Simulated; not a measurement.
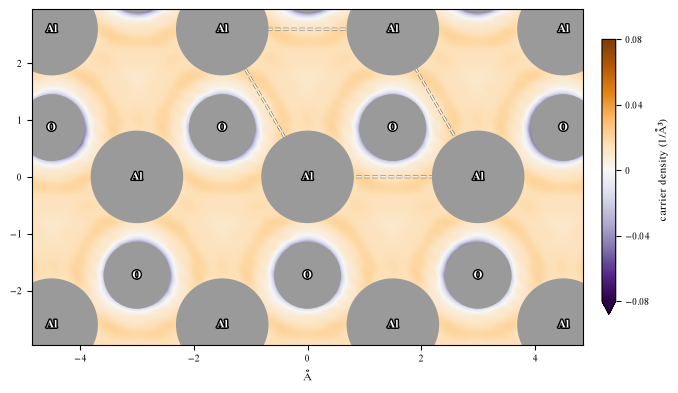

Figure 1: Al$_{2}$O$_{3}$. Where the hole sits when 0.25 electron is taken from the 5-atom cell of the calculation (uniform compensating background, atoms fixed); the change of density for each carrier, counted positive where the carrier is: a map on the (001) plane of the conventional cell, with grey discs over the atomic cores. Cores are masked to 0.8 Å (Al) and 0.6 Å (O).

Space group R3m; the calculation finds a residual pressure of about 8 GPa at this fixed cell. This isn't the usual form at ambient conditions. The cell comes from a database of computed structures, not from a measurement.

Theory: DFT PBE, scalar-relativistic, plane waves, PAW.

Core electrons are frozen (PAW), so the fields are smoothed inside the atomic spheres.

```
CELL_PARAMETERS angstrom
3.00169 0.00000 0.00000
-1.50084 2.59954 0.00000
0.00000 0.00000 17.30014
ATOMIC_POSITIONS crystal
Al 0.00000 0.00000 0.80706
Al 0.66667 0.33333 0.14039
Al 0.33333 0.66667 0.47373
Al 0.66667 0.33333 0.64007
Al 0.33333 0.66667 0.97341
Al 0.00000 0.00000 0.30674
O 0.00000 0.00000 0.97183
O 0.66667 0.33333 0.30516
O 0.33333 0.66667 0.63849
O 0.66667 0.33333 0.75121
O 0.00000 0.00000 0.41788
O 0.33333 0.66667 0.08454
O 0.66667 0.33333 0.52683
O 0.33333 0.66667 0.86016
O 0.00000 0.00000 0.19349
```

Describe the change of density.

Summed over atomic cells sized by the Bader volumes, the hole divides as O about 95 % and Al little; these cells fill 15 % (Al) and 85 % (O) of the volume. Over the whole cell, outside the cores, it is densest at the edge of the masked core of O. The counter-flow of charge adds up to under 0.1 e for each carrier. These are shares of the net change, screening included; the states that take the carrier can be more concentrated.

Run times: 69 s (hole) and 70 s (base cell), on 2 threads of Arm Neoverse N1, with other jobs on the host.
